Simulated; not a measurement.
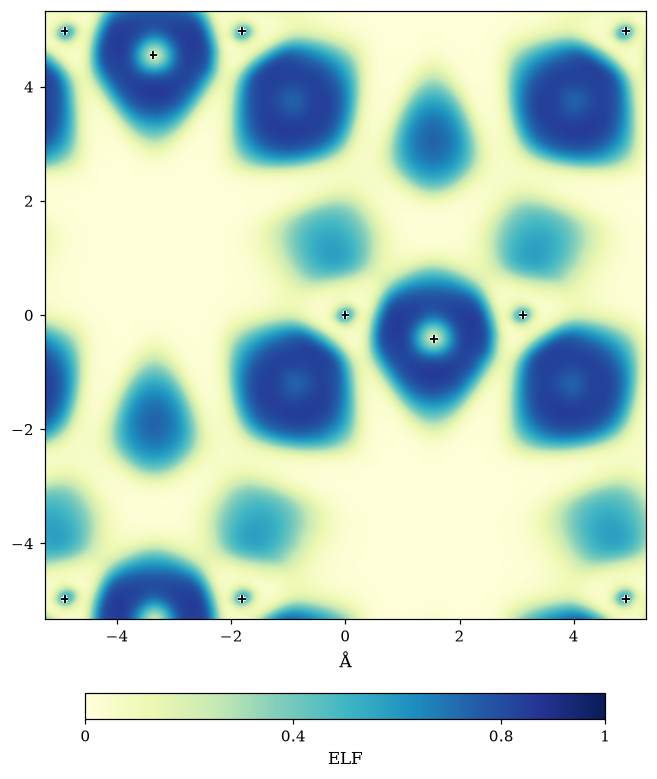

The electron localisation function on a plane through atoms (crosses mark nuclei in the plane).

Theory: DFT r2SCAN, scalar-relativistic, plane waves, PAW.

Candidates:
A. SiO2, a = 9.84 Å, b = 8.55 Å, c = 5.10 Å, α = 90.00°, β = 90.00°, γ = 90.00°. Space group Ima2; a cell that goes back to a database of computed crystals (as listed there, or changed since), not necessarily the ambient phase.
B. InGaP2, a = 4.01 Å, b = 4.01 Å, c = 19.76 Å, α = 90.00°, β = 90.00°, γ = 120.00°. Space group R3m; a cell that goes back to a database of computed crystals (as listed there, or changed since), not necessarily the ambient phase.

**Which candidate gave the map?**

Candidate A: SiO2 on the (011̄) plane of the conventional cell, which holds Si and O. Si–O (1.62 Å): the ELF peaks at about 0.85 between the atoms, as expected for a short, strongly polar bond.

One of the runs behind this, the r2SCAN cell relaxation (12 atoms in its input), took 5.6 min of wall time on 2 threads of Arm Neoverse V2, with a peak memory of 1.2 GiB. The host was shared, so the time is rough. The program was a development build.
